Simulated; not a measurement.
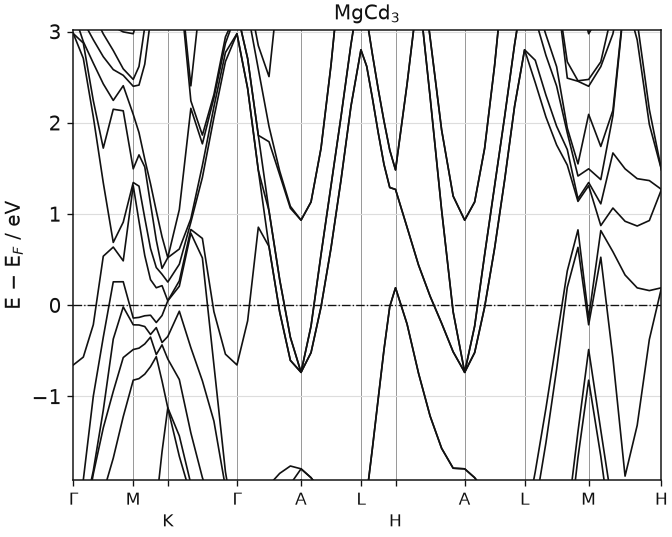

Band structure. Energies are counted from the Fermi level. The path runs straight from each named point to the next. The path has few k points, so lines between them are rough.

What lattice type does the k path imply?

Answer. A hexagonal (primitive) lattice: the path Γ–M–K–Γ–A–L–H–A–L–M–H runs through the special points of its Brillouin zone.

System: MgCd₃, space group P6_3/mmc (No. 194), 8 atoms in the cell, a database entry, rescaled.

```cif
data_structure
_symmetry_space_group_name_H-M 'P 1'
_symmetry_Int_Tables_number 1
_cell_length_a 6.1993
_cell_length_b 6.1993
_cell_length_c 5.0172
_cell_angle_alpha 90.000
_cell_angle_beta 90.000
_cell_angle_gamma 120.000
_cell_volume 166.98
loop_
_atom_site_label
_atom_site_type_symbol
_atom_site_fract_x
_atom_site_fract_y
_atom_site_fract_z
_atom_site_occupancy
Mg1 Mg 0.33330 0.66670 0.25000 1
Mg2 Mg 0.66660 0.33330 0.75000 1
Cd1 Cd 0.83300 0.66600 0.25000 1
Cd2 Cd 0.16700 0.83300 0.75000 1
Cd3 Cd 0.33400 0.16700 0.25000 1
Cd4 Cd 0.16700 0.33400 0.75000 1
Cd5 Cd 0.83300 0.16700 0.25000 1
Cd6 Cd 0.66600 0.83300 0.75000 1
```

Method: DFT with r2SCAN, PAW plane waves, no spin polarisation, 6×6×7 k mesh, 500 eV cutoff, Fermi-Dirac smearing of 0.057 eV.

Metal, semiconductor or insulator?

Answer. A metal: bands cross the Fermi level along this path.

Which levels at A lie nearest to the Fermi level?

Answer. At A the nearest levels lie 0.73 eV below and 0.93 eV above the Fermi level.

Timing: the run behind this (8 atoms in its input) took 70 s on one thread (processor not recorded). The program was a development build.
